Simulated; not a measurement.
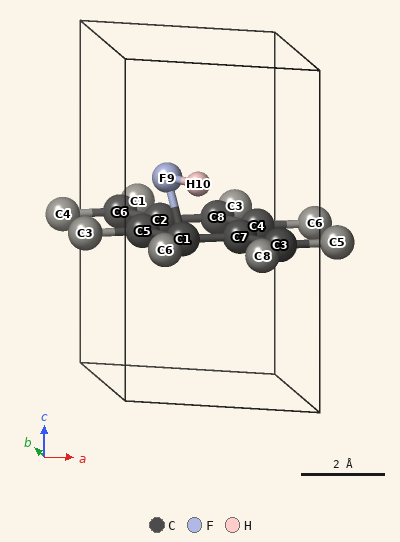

Figure 1. The structure as given in the input (ball-and-stick view of the cell of the calculation, with the vacuum cut short, seen slightly off an axis; neighbours outside the cell are drawn fainter; atoms are numbered from 1 in the order of the input). An atom can appear more than once, as a periodic image.

# Run report: C$_{8}$HF, single-point calculation

The run: single-point calculation of C$_{8}$HF (slab, 10 atoms in the cell). Method and program: DFT PBE+D3(BJ), scalar-relativistic, plane waves, PAW, PAW set soft_1, no spin polarisation.

The structure derives from an entry of the Crystallography Open Database. Figures and captions count atoms from 1; the log counts them from 0 in places.

The program's output
```
Engine: dft, x86_64-unknown-linux-gnu
Pseudopotentials: kind: paw
Pseudopotential: C, paw, valence charge 4, recommended cutoff 420 eV (normal), [file]
Pseudopotential: F, paw, valence charge 7, recommended cutoff 420 eV (normal), [file]
Pseudopotential: H, paw, valence charge 1, recommended cutoff 420 eV (normal), [file]
Functional definition: PBE
  parameter kappa = 0.804
  parameter beta = 0.06672455060314922
  exchange = pbe_x(kappa = kappa, mu = beta*pi^2/3)
  correlation = pbe_c(beta = beta)
Crystal: 10 atoms, lattice volume = 379.077 Å³
Basis set: ecut = 420 eV, 7375 PW (Γ), exchange–correlation on 72×72×250 points (8 copies of the dense FFT grid, shifted against one another)
Bands: 30, of which v1, the nominal top of the filled ones, is band 20 counted from 1 (19 counted from 0)
Symmetry: 2 space group operations
Space group: Cm (ITA 8), of the structure as read, at distance tolerance 7.2e-5 Å
k-points: 13 of 36 (time reversal used)
Non-local potential: C, projectors of the file, l = 0: 2, l = 1: 2, l = 2: 1
Non-local potential: F, projectors of the file, l = 0: 2, l = 1: 2, l = 2: 1
Non-local potential: H, projectors of the file, l = 0: 2, l = 1: 1
PAW form: soft (Blöchl's): semilocal exchange-correlation on the pseudo side does not see the compensation charge
PAW one-centre angular grid: C, 110 points (default); XC on 64 Gauss nodes
PAW one-centre angular grid: F, 110 points (default); XC on 64 Gauss nodes
PAW one-centre angular grid: H, 110 points (default); XC on 64 Gauss nodes
Initial density: superposition of atomic densities (neutral atoms: chi_scale 0, normalization atom)
Initial wavefunctions: pseudopotential atomic-orbital guess
Functional: x = pbe(κ = 0.804, μ = 0.2195149727645171), c = pbe(β = 0.06672455060314922)
SCF iter   1: F=—  HF=-2831.502005 eV  |F-HF|=—  |Δ(HF+E_count)|=         —  Δρ=5.98e-2  dr2=1.43e1  ethr=3.10e-3  p=0.000 e·Å  D=8.89e-7 V/Å  ΔV_dip=-0.00 eV  dr2_dipole=1.15e-1  V_vac-E_F(+/−)=7.19/7.19 eV  ⟨swp⟩=8.5  Hψ=2293  notcnv=0  defer=9
efield: sawtooth ramp at fractional position 0.7422 (placed from the atoms, in the widest stretch of the axis that holds none; the zero of the levels goes with the place), width 0.0400; the density the first Hamiltonian is built on has a dipole p = 0.000 e·Å; the dipole correction subtracts the counter field D = 8.89e-7 V/Å, which shifts the + side's vacuum level by -0.00 eV against the − side's; the planar-averaged density in the ramp window peaks in size at 6.6e-7 e/Å³
preconditioner: auto → Resta (q_TF=auto, 1.875 Å⁻¹)  ε∞=1.5  [insulator: Δε(μ)=1.058 eV  Ē_g=15.922 eV  σ=0.100 eV  W_gap=1.00  n_scr=52 (ndim 8)  ℏωp=11.8 eV  f_vac=0.732  D(μ)=0.00/eV (n_scr^D=0)  ε∞_Penn≈1.5  vacuum switching on, ρ_ref=1.8e-2 e/Å³]
SCF iter   2: F=—  HF=-2826.323185 eV  |F-HF|=—  |Δ(HF+E_count)|=    5.18e0  Δρ=2.61e-2  dr2=1.88e0  ethr=3.10e-3  p=0.240 e·Å  D=1.14e-1 V/Å  ΔV_dip=-2.06 eV  dr2_dipole=3.25e-2  V_vac-E_F(+/−)=3.55/5.61 eV  ⟨swp⟩=4.9  Hψ=1212  notcnv=0  defer=48
SCF iter   3: F=—  HF=-2825.955238 eV  |F-HF|=—  |Δ(HF+E_count)|=   3.68e-1  Δρ=1.60e-2  dr2=9.88e-1  ethr=3.10e-3  p=0.038 e·Å  D=1.83e-2 V/Å  ΔV_dip=-0.33 eV  dr2_dipole=3.18e-2  V_vac-E_F(+/−)=3.28/3.60 eV  ⟨swp⟩=3.7  Hψ=948  notcnv=0  defer=46
SCF iter   4: F=—  HF=-2825.739910 eV  |F-HF|=—  |Δ(HF+E_count)|=   2.15e-1  Δρ=4.41e-3  dr2=3.76e-2  ethr=2.47e-3  p=0.121 e·Å  D=5.76e-2 V/Å  ΔV_dip=-1.04 eV  dr2_dipole=1.08e-3  V_vac-E_F(+/−)=2.87/3.91 eV  ⟨swp⟩=2.9  Hψ=739  notcnv=0  defer=42
SCF iter   5: F=—  HF=-2825.737068 eV  |F-HF|=—  |Δ(HF+E_count)|=   2.84e-3  Δρ=1.46e-3  dr2=3.60e-3  ethr=9.41e-5  p=0.100 e·Å  D=4.79e-2 V/Å  ΔV_dip=-0.86 eV  dr2_dipole=6.58e-6  V_vac-E_F(+/−)=2.96/3.82 eV  ⟨swp⟩=2.6  Hψ=702  notcnv=0  defer=38
SCF iter   6: F=—  HF=-2825.737468 eV  |F-HF|=—  |Δ(HF+E_count)|=   4.01e-4  Δρ=3.24e-4  dr2=2.64e-4  ethr=9.00e-6  p=0.098 e·Å  D=4.67e-2 V/Å  ΔV_dip=-0.84 eV  dr2_dipole=3.42e-6  V_vac-E_F(+/−)=2.97/3.81 eV  ⟨swp⟩=2.3  Hψ=621  notcnv=0  defer=38
SCF iter   7: F=—  HF=-2825.737542 eV  |F-HF|=—  |Δ(HF+E_count)|=   7.36e-5  Δρ=1.02e-4  dr2=3.34e-5  ethr=6.60e-7  p=0.096 e·Å  D=4.59e-2 V/Å  ΔV_dip=-0.83 eV  dr2_dipole=1.98e-6  V_vac-E_F(+/−)=2.97/3.80 eV  ⟨swp⟩=2.1  Hψ=569  notcnv=0  defer=38
SCF iter   8: F=—  HF=-2825.737407 eV  |F-HF|=—  |Δ(HF+E_count)|=   1.35e-4  Δρ=3.00e-5  dr2=2.44e-6  ethr=8.34e-8  p=0.097 e·Å  D=4.63e-2 V/Å  ΔV_dip=-0.83 eV  dr2_dipole=4.47e-8  V_vac-E_F(+/−)=2.97/3.80 eV  ⟨swp⟩=2.2  Hψ=590  notcnv=0  defer=38
SCF iter   9: F=—  HF=-2825.737408 eV  |F-HF|=—  |Δ(HF+E_count)|=   1.04e-6  Δρ=1.08e-5  dr2=3.15e-7  ethr=6.09e-9  p=0.097 e·Å  D=4.63e-2 V/Å  ΔV_dip=-0.83 eV  dr2_dipole=1.20e-9  V_vac-E_F(+/−)=2.97/3.80 eV  ⟨swp⟩=2.0  Hψ=594  notcnv=0  defer=38
SCF iter  10: F=-2825.737408 eV  HF=-2825.737408 eV  |F-HF|=1.00e-8  |Δ(HF+E_count)|=   1.39e-7  Δρ=4.37e-6  dr2=5.39e-8  ethr=2.50e-10  p=0.097 e·Å  D=4.63e-2 V/Å  ΔV_dip=-0.83 eV  dr2_dipole=6.04e-10  V_vac-E_F(+/−)=2.97/3.80 eV  ⟨swp⟩=26.6  Hψ=4217  notcnv=0
SCF 1 converged in 10 iterations: F = -2825.737408 eV  dr2 = 5.39e-8
  greatest PAW one-centre occupation: 0.948 electrons in one spin orbital (limit 2), on the F atom at site 8 (counted from 0), in its partial waves of l = 0
```

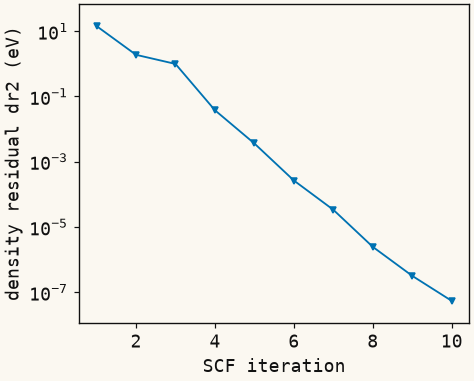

Figure 2. Convergence of the self-consistent field: density residual dr2 against the SCF iteration. The residual falls at every step.

```
WARN: The output density's exchange-correlation potential varies sharply where the density is thin. Do not read a vacuum level from v_tot or v_xc, or from such a field of the output density. On a cell that repeats whose density bears no net charge and no dipole along the vacuum's axis use v_es (v_loc + v_h of the components); under efield.dipole_correction with no amplitude use v_es + v_field, which holds any external_charges[].barrier, or the levels of the report's work_function block, which leave it out; under a non-zero efield.amplitude the vacuum is tilted and has no level; on a cell that repeats and bears such a dipole with no correction it is tilted too, and efield.dipole_correction with no amplitude gives each side of its ramp a level where efield: is served; in a cell that repeats whose density bears a net charge (total_charge, or a fill off its count) it is curved and has none; of a slab under crystal.periodic whose density bears no net charge use v_es, which has a level on each side, short of where the two are joined; of another it falls or rises all the way out and has none; of a slab beside external_charges read slab_vacuum_level instead, which it has where they leave it neutral. The grid or the basis barely resolves most such structure, and the values can differ between equally converged runs; as a rule a tighter scf.convergence.dr2_threshold does not remove it. Where the density itself ripples (under the LDA too) a higher basis.ecutwfc lessens it. The files hold the spikes' plane waves up to the density's cutoff. Files: v_tot_of_output_density and the like, and their columns of v_z.tsv (output.write_potential); v_xc_of_output_density and the like, and their columns of v_comp_z.tsv (output.write_potential_components). Measured: with its Gaussian average of σ = 0.25 Å subtracted twice, the exchange-correlation potential is over 0.1 eV at 7 of the grid points where the equally averaged density (valence and model cores) is under 1e-3 e/Å³, and 0.230 eV at the most among them, at an averaged density of 2.2e-7 e/Å³. The input density's (outcome.potential() and, of a run that writes arrays, v_tot and v_xc) is over 0.1 eV, so measured, at 2 points of its own thin density, 0.158 eV at the most. See output.write_potential in the manual, Limitations
SCF converged after 10 iterations
Free energy (F): -2825.737408 eV
Harris-Foulkes:  -2825.737408 eV  (|F-HF|=1.00e-8)
Internal energy: -2825.737408 eV  (E = F + TS)
E sigma→0 (E₀):  -2825.737408 eV
Fermi energy:    -0.962280 eV
Dipole field:    D = 0.046276 V/Å  (p = 0.096945 e·Å, saw-weighted, corrected)
Work function:   Φ+ = 2.9675 eV   Φ− = 3.8003 eV
Levels:          The Fermi level and band energies are counted from a zero that moves with the ramp; work functions are not
--- Per-component energies (eV) ---
  E_band       = -469.961589
  E_kinetic    = 931.908673
  E_local      = -16976.037278  (includes V_loc(G=0)·N_el)
  E_nonlocal   = 277.039280
  E_hartree    = 8004.781141
  E_xc         = -463.909444
  E_vxc        = -576.218788  (∫ρ·V_xc dr)
  E_paw        = -1006.940548  (= ΣΔE_a)
  E_vpaw       = -137.014726  (= ΣTr[D̂ρ^β])
  E_aug_tail   = 0.000189  (compensation charges beyond the density's cutoff)
  E_efield     = 0.002243  (sawtooth field / dipole correction)
  E_vefield    = 0.804138  (∫n·V_field dr)
  E_ewald      = 6408.233196
  E_disp       = -0.814860  (pairwise vdW)
  E_smearing   = -0.000000  (= −TS)
  E_closure    = -0.000000  (closes the sum)
  Σ components = -2825.737408   (vs F -2825.737408, Δ=0.00e0)
--- Forces (eV/Å), atoms counted from 1 ---
  atom   1  C      1.52013945    -0.87765292    -5.85694274
  atom   2  C      0.23581181    -0.23259140    -0.58341214
  atom   3  C      0.31933597    -0.08792331    -0.58341214
  atom   4  C     -0.32062070     0.18511045    -0.07451013
  atom   5  C     -4.26831318     2.46431176    -5.75457785
  atom   6  C      0.19349386    -1.39311781    -0.89591043
  atom   7  C      1.30322234     0.52898831    -0.89591043
  atom   8  C      0.27915686    -0.16117129    -0.17927194
  atom   9  F      1.22282794    -0.70600004    13.49408042
  atom  10  H     -0.48512234     0.28008551     1.32953324
  max |Σ_I F_I| component: 3.34e-4 eV/Å
--- Band table (eV; the first three rows and the last of 13) ---
  k-point 0: bands = ["-30.4085", "-21.1065", "-17.0246", "-16.7115", "-16.0140", "-15.3053", "-15.2794", "-14.9354", "-12.1998", "-11.0463", "-9.5862", "-8.7307", "-8.1049", "-7.8346", "-7.4481", "-4.7986", "-4.7529", "-4.1034", "-3.5259", "-2.5076", "-0.0467", "0.3614", "0.6472", "1.4439", "2.1678", "2.4684", "3.0603", "3.9438", "4.6590", "5.4944"]
  k-point 1: bands = ["-30.4069", "-20.9646", "-17.6941", "-17.0317", "-16.5674", "-15.0099", "-14.6767", "-13.6565", "-12.1564", "-10.9942", "-9.7821", "-8.7909", "-8.2297", "-8.1348", "-7.3984", "-5.4232", "-5.1203", "-4.5659", "-3.6354", "-2.6429", "0.1893", "0.7658", "1.1959", "1.7739", "2.3466", "2.6886", "3.1927", "4.1522", "4.8245", "5.6932"]
  k-point 2: bands = ["-30.4035", "-20.5384", "-18.8328", "-17.4077", "-17.0026", "-14.1949", "-13.6798", "-12.4162", "-11.5122", "-10.9338", "-10.0772", "-9.6865", "-8.7913", "-7.8168", "-7.0701", "-6.9993", "-5.9639", "-5.4065", "-3.7832", "-2.7740", "0.6151", "1.2056", "1.9778", "2.7389", "3.2184", "3.4333", "3.6012", "4.6522", "4.8962", "5.4754"]
  k-point 12: bands = ["-30.4005", "-20.0188", "-19.7646", "-17.1636", "-17.1055", "-14.3757", "-12.5408", "-12.3971", "-11.3336", "-11.1010", "-9.8722", "-9.1263", "-9.0203", "-8.9454", "-6.8763", "-6.8343", "-6.5728", "-6.1099", "-4.1358", "-2.2920", "1.0116", "1.0344", "1.5171", "3.3744", "3.7373", "4.2612", "4.3271", "4.5908", "4.7148", "5.5251"]
```

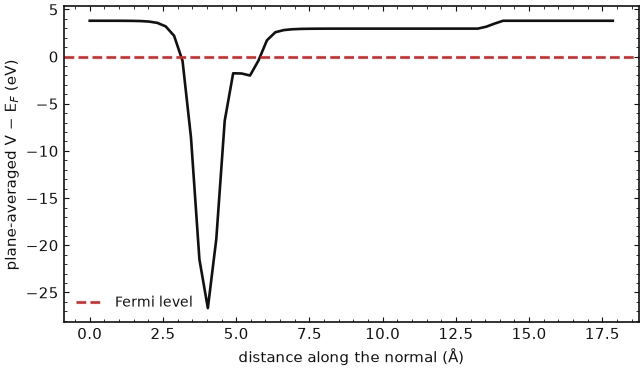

Figure 3. Plane average of the electrostatic potential energy of an electron across the cell, from the Fermi level. The vacuum level lies 2.97 eV above the Fermi level on the upper side and 3.80 eV on the lower.

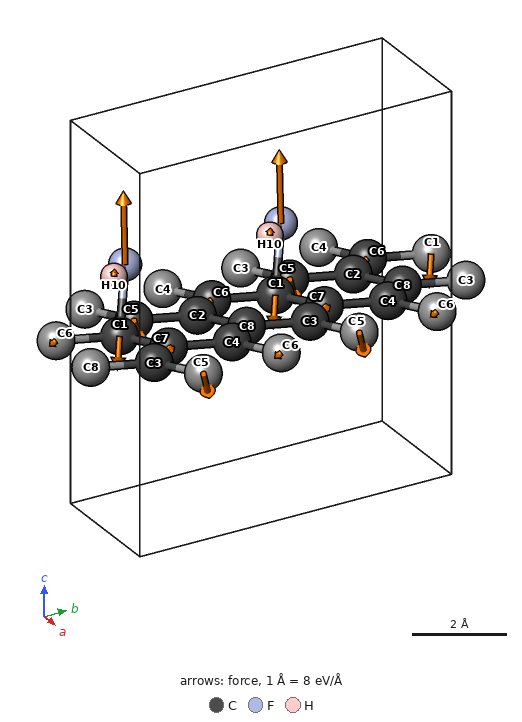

Figure 4. Forces on the atoms as orange arrows (ball-and-stick view of the 1 × 2 repeat of the cell, with the vacuum cut short, seen slightly off an axis; neighbours outside the cell are drawn fainter; atoms are numbered from 1 in the order of the input); the smallest are left out. The largest act on F9 (13.57 eV/Å); C5 (7.58 eV/Å); C1 (6.11 eV/Å). The geometry is not a stationary point of this energy.

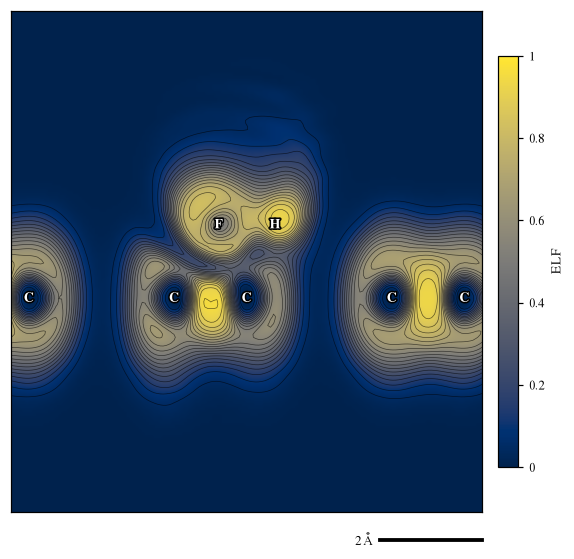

Figure 5. Electron localisation function on the (110) plane of the calculation cell, a cut from vacuum to vacuum. F–H (1.10 Å): the ELF climbs to about 0.85 towards the hydrogen, as it does in any bond to H. C–F (1.54 Å): the ELF peaks at about 0.75 between the atoms. The plotted fields are those of the smooth pseudo-waves, so they aren't physical inside the PAW spheres.

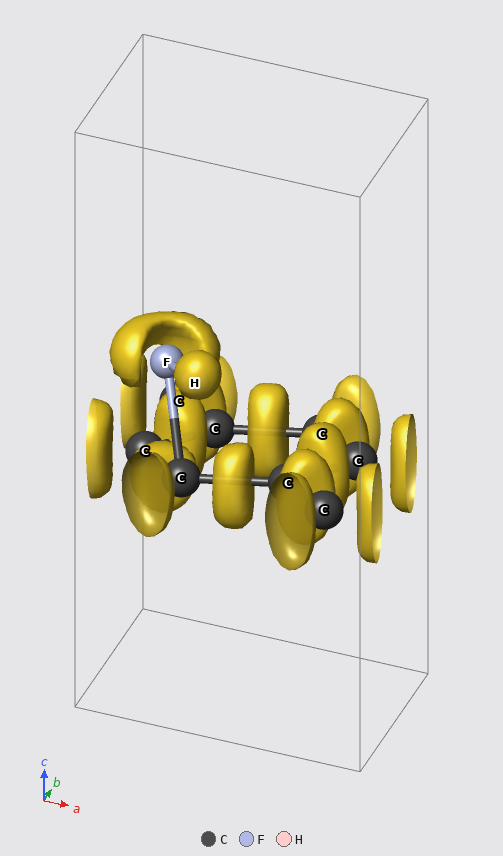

Figure 6. Isosurface of the electron localisation function at 0.8 (yellow), seen slightly off an axis. Core shells and regions of very low density are left out. Sticks mark near contacts. Values along some short contacts: F–H (1.10 Å): the ELF climbs to about 0.85 towards the hydrogen. C–C (1.42 Å): the ELF peaks at about 0.95 between the atoms, which marks a covalent bond.

This output came from the following input.

The input
```yaml
crystal:
  lattice:
    - [4.9313048826, -1.0e-10, 0.0]
    - [-2.4656524413, 4.2706353022, 0.0]
    - [0.0, 0.0, 18.0000331944]
  atoms:
    - { symbol: C, position: [0.3333333333, 0.1666666667, 0.2222236565] }
    - { symbol: C, position: [0.3333333333, 0.6666666667, 0.2222236565] }
    - { symbol: C, position: [0.8333333333, 0.1666666667, 0.2222236565] }
    - { symbol: C, position: [0.8333333333, 0.6666666667, 0.2222236565] }
    - { symbol: C, position: [0.1666666667, 0.3333333333, 0.2222218124] }
    - { symbol: C, position: [0.1666666667, 0.8333333333, 0.2222218124] }
    - { symbol: C, position: [0.6666666667, 0.3333333333, 0.2222218124] }
    - { symbol: C, position: [0.6666666667, 0.8333333333, 0.2222218124] }
    - { symbol: F, position: [0.2689986429, 0.2310013571, 0.302223509] }
    - { symbol: H, position: [0.3976680237, 0.1023319763, 0.302223509] }
basis:
  ecutwfc: 420
kpoints:
  mp_grid: { grid: [6, 6, 1] }
hamiltonian:
  xc: pbe
  pseudopotentials: { kind: paw, paw: { folder: soft_1 } }
  dispersion: d3bj
scf:
  occupations: { method: gaussian, width: 0.1 }
output:
  forces: true
  eigenvalues: true
  write_density: true
  write_potential: true
  elf: true
  volumetric_format: npy
efield:
  axis: 3
  dipole_correction: true
  ramp_width: 0.04
```

Run as:
```bash
dft run input.yaml --threads 1 --pin off --max-ram 3072MiB --backend cpu --events-out ev --progress --plain --runs-dir out
```

Results in brief

| quantity | value |
| --- | --- |
| outcome | converged |
| electrons treated | 40 |
| free energy | −2825.7374 eV |
| vacuum level above the Fermi level, top face | 2.97 eV |
| vacuum level above the Fermi level, bottom face | 3.80 eV |
| Fermi energy | −0.962 eV |
| gap on the k-point mesh | 0.94 eV |
| vacuum level above the Fermi level (upper face) | 2.97 eV |
| largest force (length of the vector) | 13.568 eV/Å |
| hardware | 1 thread of Intel Xeon (Granite Rapids), 32 GiB of memory available, shared host |
| wall time | 9 s |
| peak memory | 0.54 GiB |

Notes

Warnings of the run: the exchange-correlation potential is rough where the density is thin.
